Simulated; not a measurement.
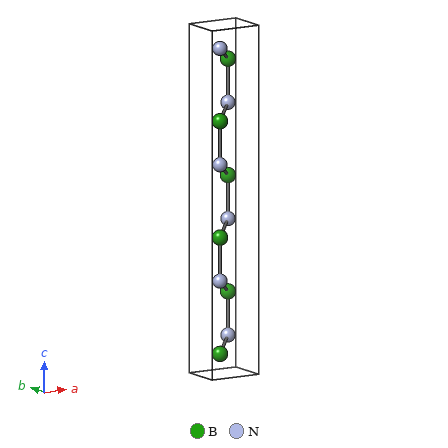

System: BN, space group P6_3mc (No. 186). The picture shows the cell.

The given structure:
```xyz
12
Lattice="-2.5440 0.0000 0.0000 -1.2720 -2.2031 0.0000 0.0000 0.0000 12.6232" Properties=species:S:1:pos:R:3 pbc="T T T"
B    -2.5440   -1.4688    2.8922
B    -2.5440   -1.4688    7.0999
B    -2.5440   -1.4688   11.3077
B    -1.2720   -0.7344    0.7883
B    -1.2720   -0.7344    4.9961
B    -1.2720   -0.7344    9.2038
N    -2.5440   -1.4688    1.3160
N    -2.5440   -1.4688    5.5237
N    -2.5440   -1.4688    9.7315
N    -1.2720   -0.7344   11.8353
N    -1.2720   -0.7344    3.4198
N    -1.2720   -0.7344    7.6276
```

Calculation: rigid slide of a crystal across a plane by tilting cell vector c, one fault a cell, unrelaxed, by plane-wave density functional theory with PAW datasets, free energies less that of the undisturbed cell; scalar-relativistic. Level: r2SCAN, no spin polarisation.

wave cutoff 500 eV; k mesh 10×10×2; occupations Gaussian; smearing width 0.05 eV; k shift (0, 0, 0) (mesh steps); start relaxed; height of the cut 0 (fraction of cell vector c); slip vector (1, 1) (multiples of cell vectors a and b).

What does the calculation give for the fault energy, shear traction and gap on the k mesh against slip? The slip takes the values 0.0000, 0.0833, 0.1667, 0.2500, 0.3333, 0.4167, 0.5000, 0.5833, 0.6667, 0.7500, 0.8333, 0.9167.

The highest fault energy among the points, a lower bound to the barrier to rigid slip along this vector, is 11800 mJ/m² at slip 0.667; a local minimum of 7630 mJ/m² at slip 0.417 lies on this line, which needn't make it a metastable fault. The shear traction goes from 0 GPa at slip 0.0000 to −67 GPa at 0.9167, not monotonically, with a high of 89 GPa at 0.1667 and a low of −123 GPa at 0.8333. The gap on the k mesh stays open and runs from 5.953 eV at slip 0.0000 to 5.698 eV at 0.9167, with its least value, 2.622 eV, at 0.6667. The spacing at cut is 1.58 Å.

| slip (fraction of the slip vector) | fault energy (mJ/m²) | shear traction (GPa) | gap on the k mesh (eV) |
| --- | --- | --- | --- |
| 0.0000 | 0.0 | 0 | 5.953 |
| 0.0833 | 1123.5 | 59 | 5.821 |
| 0.1667 | 3985.4 | 89 | 4.259 |
| 0.2500 | 6876.5 | 57 | 2.994 |
| 0.3333 | 7825.6 | 0 | 3.284 |
| 0.4167 | 7632.6 | 0 | 3.213 |
| 0.5000 | 8306.9 | 39 | 3.167 |
| 0.5833 | 10300.6 | 62 | 2.831 |
| 0.6667 | 11806.9 | 0 | 2.622 |
| 0.7500 | 9485.1 | −115 | 3.127 |
| 0.8333 | 4819.9 | −123 | 5.049 |
| 0.9167 | 1228.1 | −67 | 5.698 |

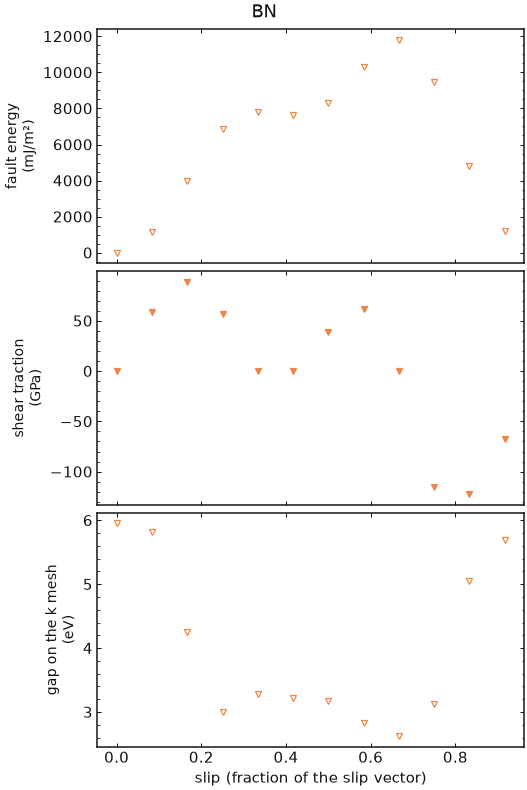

Cost: 11 of the runs behind this (r2SCAN single point; inputs of 12 atoms) needed 3.8 to 9.5 s of wall time each (median 7.3 s), on 2 threads of Intel Xeon 6975P-C (Granite Rapids). Launch command: `dft run input.yaml --threads 2 --pin off --max-ram 5120MiB --backend cpu --events-out ev --progress --plain --runs-dir out`. The hosts were shared with other jobs. The program was a development build.
